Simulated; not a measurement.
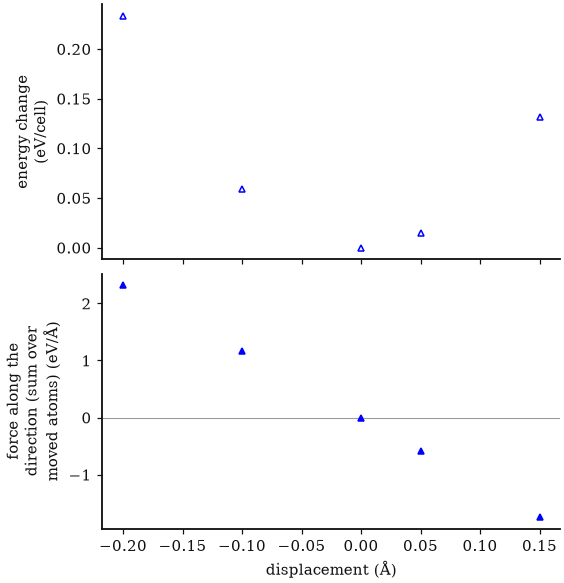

The picture above shows the energy change and force along the direction (sum over moved atoms) against displacement for HfN, space group Fm-3m (No. 225).

Cell as given: a = 3.195 Å, b = 3.195 Å, c = 3.195 Å, α = 60.00°, β = 60.00°, γ = 60.00°; 2 atoms.

How it was computed, with an electronic-structure code: all atoms of one element of a crystal moved along a line, all else fixed, by plane-wave density functional theory with PAW datasets, free energies less that of the undisturbed cell; scalar-relativistic. Level: PBE, no spin polarisation.

| setting | value |
| --- | --- |
| wave cutoff | 420 eV |
| k mesh | 18×18×18 |
| occupations | Gaussian |
| smearing width | 0.15 eV |
| k shift | (0, 0, 0) (mesh steps) |
| start | as given |
| moved element | N |
| direction | (0, −0.7071, −0.7071) (Cartesian unit vector) |

The numbers behind the figure:

```csv
displacement (Å),energy change (eV/cell),force along the direction (sum over moved atoms) (eV/Å)
-0.20,0.2333,2.32
-0.10,0.0590,1.17
0.00,0.0000,0.00
0.05,0.0148,-0.59
0.15,0.1319,-1.74
```

Keep in mind: no spin polarisation, a magnetic state may lie lower; reference crystal is not relaxed.

Time and hardware: 5 of the runs behind this (PBE single point; inputs of 2 atoms) took 7.3 to 19 s of wall time each (median 19 s), on one thread of Arm Neoverse V1 (where recorded). Some hosts were shared, so the times are rough. The program was a development build.
